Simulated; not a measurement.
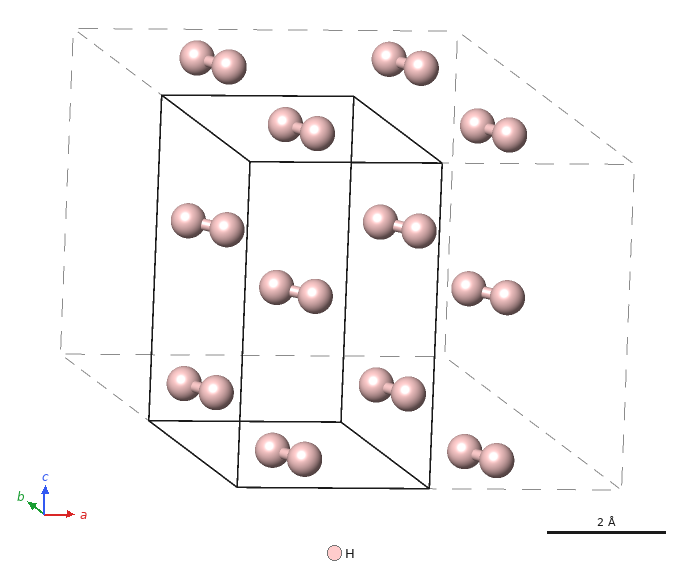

Drawn in the ball-and-stick manner and seen from a general direction. The simulation cell (solid box) is repeated to 2×2×1 cells.

The run was set up as follows:
```yaml
crystal:
  lattice:
    - [1.6820688852, -2.8164714081, 0.0570137226]
    - [1.6273258531, 2.7834348296, -0.0539474533]
    - [0.0058718048, -0.1282326407, 6.1203147495]
  atoms:
    - { symbol: H, position: [0.5361513459, 0.4036496355, 1.0059184156] }
    - { symbol: H, position: [0.466528315, 0.6127907465, -0.0094123669] }
    - { symbol: H, position: [0.4218472451, 0.5433520929, 0.5046307536] }
    - { symbol: H, position: [0.575473094, 0.440207525, 0.4988647816] }
basis:
  ecutwfc: 420
kpoints:
  mp_grid: { grid: [8, 8, 4] }
hamiltonian:
  xc: pbe
scf:
  occupations: { method: gaussian, width: 0.02 }
output:
  forces: true
  stress: true
  eigenvalues: true
```
Run as:
```sh
dft run input.yaml --threads 1 --pin off --max-ram 1331MiB --backend cpu --events-out ev --progress --plain --runs-dir out
```

All computed values are from the program, DFT PBE, scalar-relativistic, plane waves, PAW. Settings: E_cut = 420 eV, Brillouin-zone sampling on an 8×8×4 mesh, Gaussian smearing of 0.02 eV, no spin polarisation.

Q: How large a gap does the method give, if there is one?

A: An insulator at this level, with a gap of 7.75 eV on the k-mesh (the true edges may lie between mesh points, so the gap can be somewhat smaller).

Q: Which way would the volume go on relaxing?

A: The computed pressure is -0.6 GPa (stretched: it would shrink). The stress isn't hydrostatic: its largest component is 2.0 GPa in size.

The structure comes from a structure listed in the Materials Project. The cell was then strained or its atoms displaced on purpose. An electronic-structure calculation with the program was run on it.

At this level of theory the cell isn't at rest (force components up to 1.8 eV/Å), so its distances can differ from those at equilibrium, the more so the softer the solid.

Timing: the PBE single point behind this (4 atoms in its input) took 4.3 s of wall time on one thread (processor not recorded). The program was a development build.
